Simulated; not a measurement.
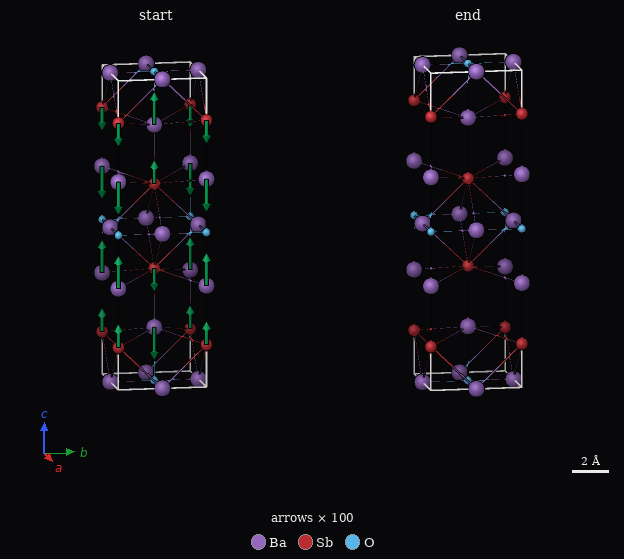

The structure of crystalline Ba₄Sb₂O (built on the database type) before (left) and after (right) a relaxation, at one scale. The green arrows give the displacements (the part carried along by the change of the cell is left out), 100 times their true length.

Style: ball-and-stick. Shown: the conventional cell (2 times the calculation's cell), slightly off an axis. Lengths and directions refer to the drawn axes.

Case: structure reported for this formula (I4/mmm, No. 139).

Theory: DFT PBE, scalar-relativistic, plane waves, PAW.

Input file:
```yaml
crystal:
  lattice:
    - [-2.558, 2.558, 8.973]
    - [2.558, -2.558, 8.973]
    - [2.558, 2.558, -8.973]
  atoms:
    - { symbol: Ba, position: [0.32751, 0.32751, 0.0] }
    - { symbol: Ba, position: [0.67249, 0.67249, 0.0] }
    - { symbol: Ba, position: [0.5, 0.0, 0.5] }
    - { symbol: Ba, position: [0.0, 0.5, 0.5] }
    - { symbol: Sb, position: [0.1368, 0.1368, 0.0] }
    - { symbol: Sb, position: [0.8632, 0.8632, 0.0] }
    - { symbol: O, position: [0.5, 0.5, 0.0] }
basis:
  ecutwfc: 420
kpoints:
  mp_grid: { grid: [10, 10, 10] }
hamiltonian:
  xc: pbe
scf:
  occupations: { method: gaussian, width: 0.02 }
output:
  forces: true
  stress: true
  eigenvalues: true
relax:
  adjacent_minimum: "off"
  f_tol: 0.01
  max_steps: 80
  cell: { stress_tol: 0.05 }
```

Launched with:
```bash
dft run input.yaml --threads 1 --pin off --max-ram 2560MiB --backend cpu --events-out ev --progress --plain --runs-dir out
```

Q: Describe what moved and what it gained.

A: The largest moves relative to the cell, 0.020 Å, are those of Ba1 and Ba2. Ba2 goes along −c. Largest moves by element: Ba 0.020 Å, Sb 0.014 Å. O stays in place. The volume changes by +9.5 %, with a = b 5.116 → 5.284 Å (+3.3 %), c 17.946 → 18.425 Å (+2.7 %). Some distances before and after: Ba3–Sb5 3.545 → 3.661 Å, Ba1–Sb6 3.674 → 3.788 Å, Ba1–Sb5 3.422 → 3.519 Å, Ba3–O7 2.558 → 2.642 Å. The space group stays I4/mmm (No. 139). The energy falls by 37.4 meV per atom in 5 accepted moves (7 points after the start). Largest force component: 0.19 eV/Å at the start, 0.00095 eV/Å at the end. The pressure goes from 3.98 to 0.00 GPa. At 2 points the geometry stayed and the basis and grid were re-selected for the new cell (energy shift of 1.7 meV per atom at most each time).

Run time: the PBE cell relaxation behind this (7 atoms in its input) took 12 min of wall time on one thread of Arm Neoverse V2, with a peak memory of 1.1 GiB. The host was shared, and the program was a development build.
